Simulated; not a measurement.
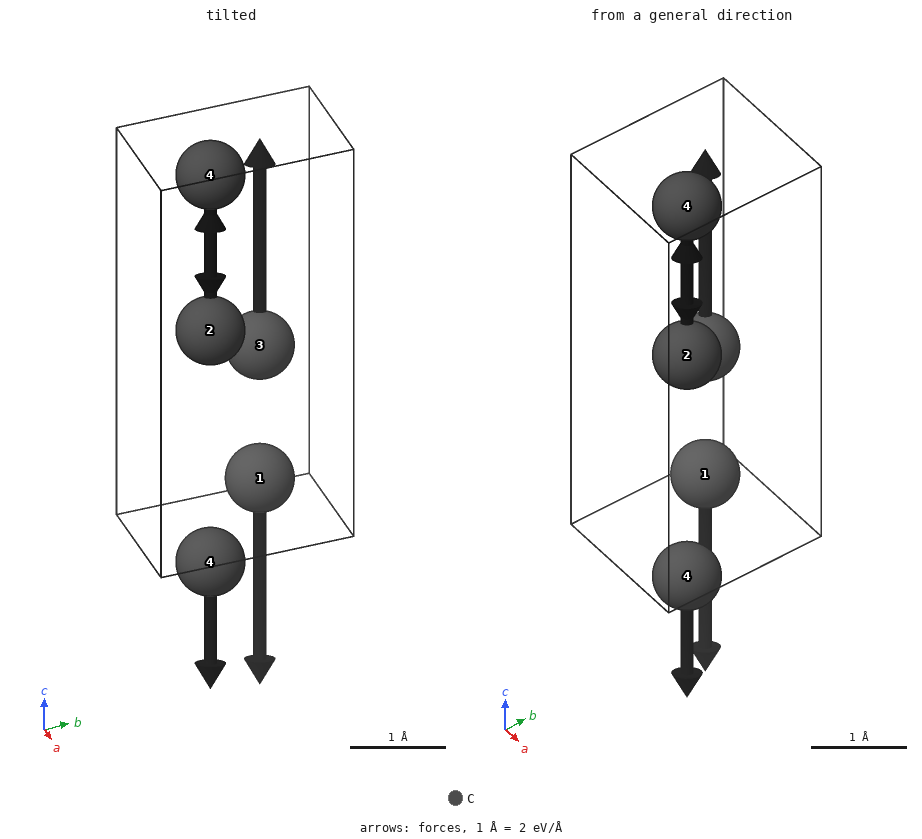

The image is a spheres-only drawing of a crystal, viewed slightly off an axis and from a general direction. The parallelepiped is the simulation cell. The arrows are the computed forces on the atoms.

System: C. Method used: DFT PBE, scalar-relativistic, plane waves, PAW. It ran with plane waves up to 420 eV, the zone sampled with 12×12×6 points, Gaussian smearing of 0.02 eV, no spin polarisation.

Question: Could this be the end point of a relaxation?

Answer: No. The atoms still feel forces of up to about 3.8 eV/Å, far above a usual threshold of 0.01 to 0.03 eV/Å.

Question: Which atom is pushed hardest?

Answer: C1 and C3, about 3.8 eV/Å.

Its origin is an entry, possibly a prediction, of the Crystallography Open Database. The cell was then strained or its atoms displaced on purpose. The program was used for an electronic-structure calculation on it.

Time and hardware: the PBE single point behind this (4 atoms in its input) took 3.4 s on one thread (processor not recorded). The command was `dft run input.yaml --threads 1 --pin off --max-ram 1331MiB --backend cpu --events-out ev --progress --plain --runs-dir out`. The program was a development build.
